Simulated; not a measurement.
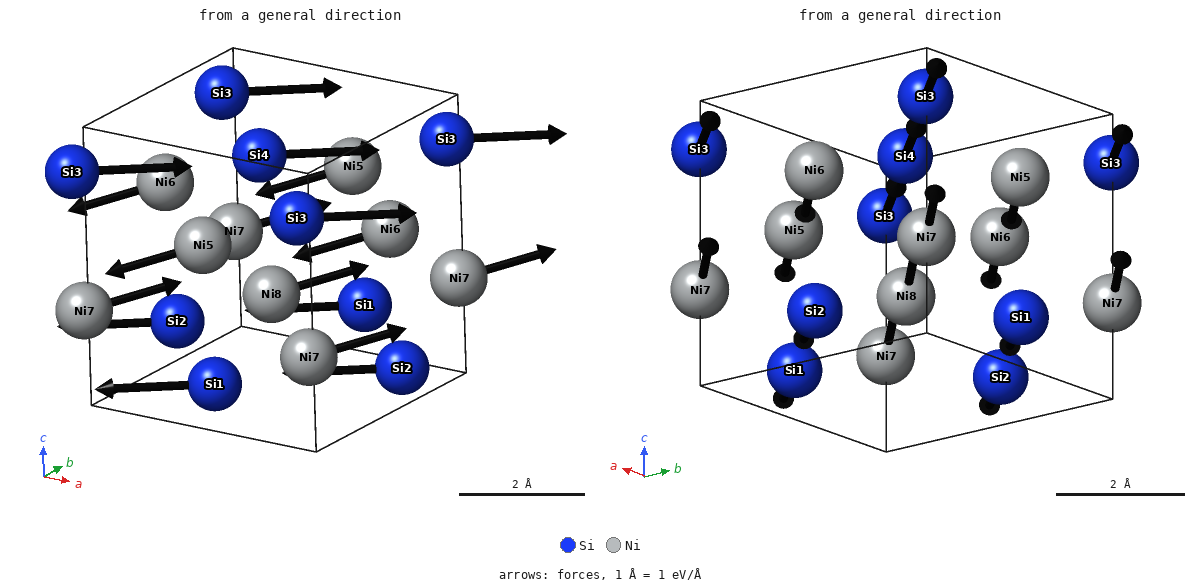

View from two general directions, drawn as a spheres-only model. The edges of the simulation cell are marked. The arrows are the computed forces on the atoms.

System: SiNi. Calculation details: DFT PBE, scalar-relativistic, plane waves, PAW; cutoff 420 eV, a 12×12×10 mesh of k-points, Gaussian smearing of 0.15 eV, no spin polarisation (a spin-restricted run, not always the ground state).

> Is the structure at a minimum of the energy?

No. The atoms still feel forces of up to about 1.6 eV/Å, far above a usual threshold of 0.01 to 0.03 eV/Å.

> Which atom carries the strongest force?

All Si atoms, about 1.6 eV/Å.

> Mean force by element?

Mean magnitudes: about Si 1.6 eV/Å, Ni 1.2 eV/Å.

Origin of the cell: a structure as deposited in the Crystallography Open Database. The cell was then strained or its atoms displaced on purpose. It was run through an electronic-structure code as a DFT input.

Cost: the PBE single point behind this (8 atoms in its input) took 43 s on 2 threads of Arm Neoverse V2, with a peak memory of 1.4 GiB. The host was shared with other jobs. The program was a development build.
